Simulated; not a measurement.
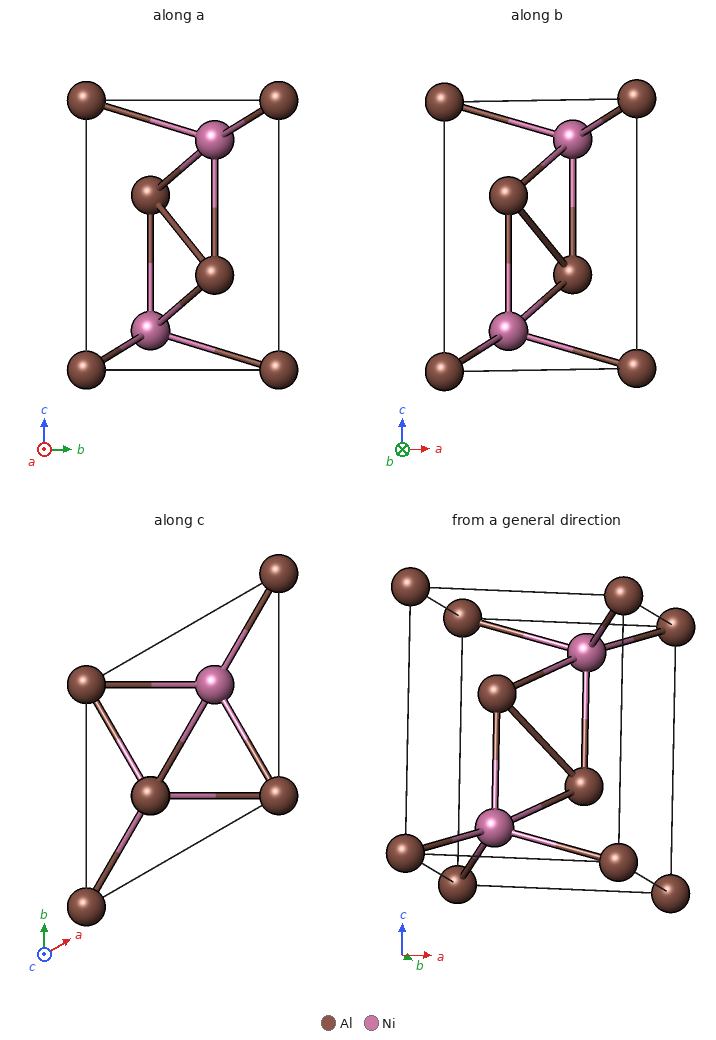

View along the a axis, along the b axis, along the c axis and from a general direction, drawn as a ball-and-stick model. Atoms at the boundary of the conventional unit cell (the box) are drawn once for each face, edge or corner they touch.

Lattice parameters: a = 4.007 Å, b = 4.007 Å, c = 4.862 Å, α = 89.43°, β = 88.85°, γ = 60.00°.

Sticks join Al–Al up to 2.77 Å, Al–Ni up to 2.71 Å, Ni–Ni up to 2.76 Å (cut-off distances).

What is the formula of the compound?

Answer. Al₃Ni₂. The cell holds 3 Al, 2 Ni, counting shared atoms by their share.

Space group?

Answer. P-1 (No. 2).

The model was built from a structure listed in the Materials Project. Later steps of the study changed the cell or its atoms. It was set up as input for a calculation with the program.

Run time: the r2SCAN relaxation behind this (5 atoms in its input) was stopped at its time limit after 12 min of wall time on one thread of Intel Xeon at 2.5 GHz (Skylake/Cascade Lake), with a peak memory of 1.3 GiB. The host was shared, and the program was a development build.
